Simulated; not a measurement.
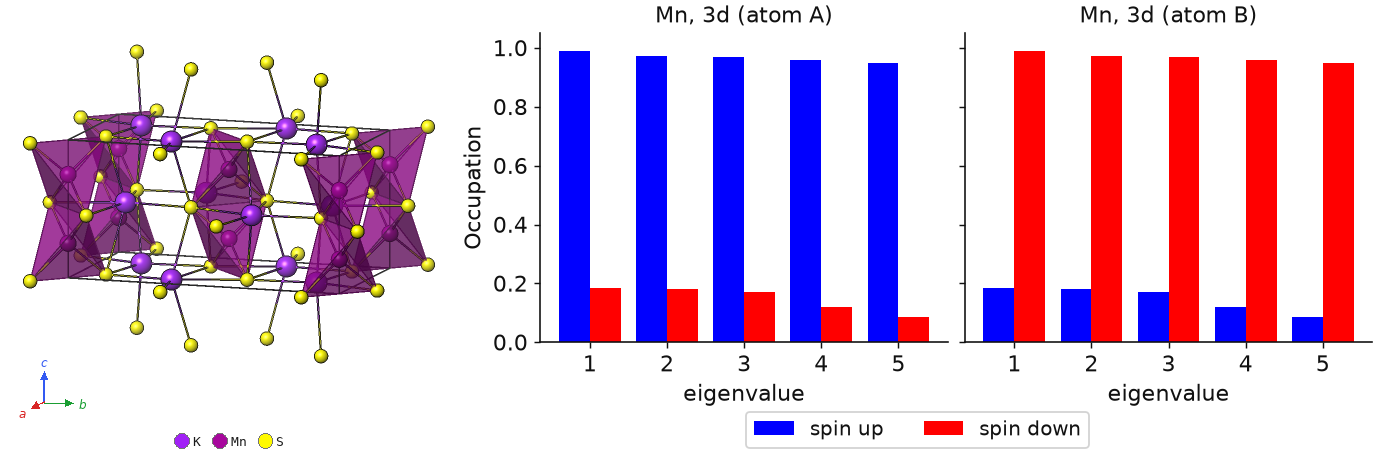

Eigenvalues of the local occupation matrix of the d shell, one panel for each unlike atom (Löwdin-orthogonalised atomic projectors). The structure is drawn too.

System: K2MnS2, space group Ibam (No. 72), 10 atoms in the cell, K2MnS2 type.

Computed with an electronic-structure code: DFT LDA+U+J, scalar-relativistic, plane waves, PAW, U = 2 eV, J = 0.7 eV on Mn d, spin-polarised, 4×4×4 k mesh, 420 eV cutoff, Gaussian smearing of 0.05 eV.

**What configuration do these occupations show?**

Counting eigenvalues over 0.6 as filled, Mn (atom A) has 5 filled d states (d⁵), 5 up and 0 down, high spin; the eigenvalues sum to 5.6; Mn (atom B) has 5 filled d states (d⁵), 0 up and 5 down, high spin; the eigenvalues sum to 5.6. The small eigenvalues come from mixing with neighbours' orbitals.

Start of the run: from atoms, default search. Such runs often end in metastable states, so this need not be the lowest one. The atoms aren't at rest in this cell (largest force 0.8 eV/Å), so the relaxed material can differ.

Time and hardware: the run behind this (10 atoms in its input) took 11 s of wall time on 8 threads of Arm Neoverse V2, with a peak memory of 1.3 GiB. The host was shared with other jobs. The program was a development build.
